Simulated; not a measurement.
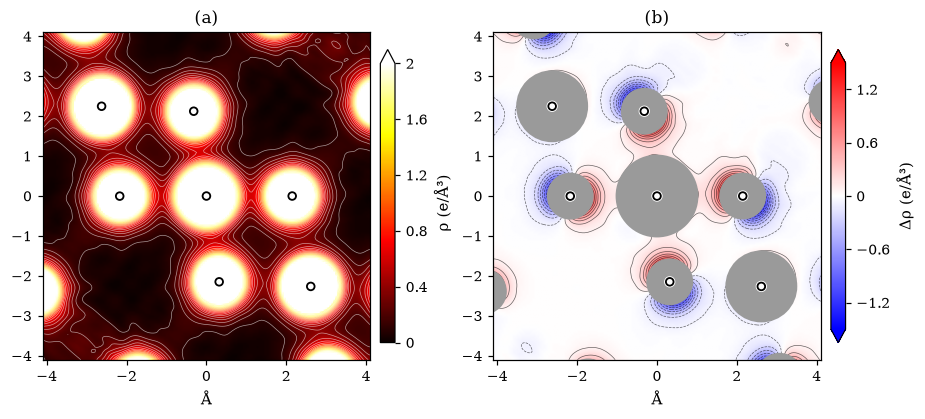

A point defect in Zn3In2O6, in a 44-site supercell (relaxed): (a) valence pseudo-density and (b) its difference from the perfect crystal, on a plane through the defect site (centre) and two of its neighbours; periodic copies of the defect may show near the edges. Circles mark nuclei; grey discs cover the cores in (b).

Host space group R3m; k mesh 2×2×1, Gaussian smearing of 0.05 eV; spin-polarised. The host cell comes from a database of computed structures, not from a measurement. Periodic copies of the defect are only 6.9 Å apart, so its states may overlap. The defect started at one place with small seeded moments; other sites and spin states weren't tried.

Computed with DFT PBE, scalar-relativistic, plane waves, PAW.

Which defect is it: an oxygen vacancy, Zr on an indium site or interstitial H?

Zr on an indium site: the site holds an atom whose density differs from that of its host twins. Counted by group (filled d shells left out), the cell holds 1 valence electron more than the perfect one, and no moment. The electron count is odd, yet no moment remains: both spins share partly filled bands (by smearing, or filled at some k-points only), which isn't shown to be the ground state.

Run times: 3.1 min (neutral defect) and 14 s (perfect supercell), on 4 threads of Arm Neoverse V1, with other jobs on the host.
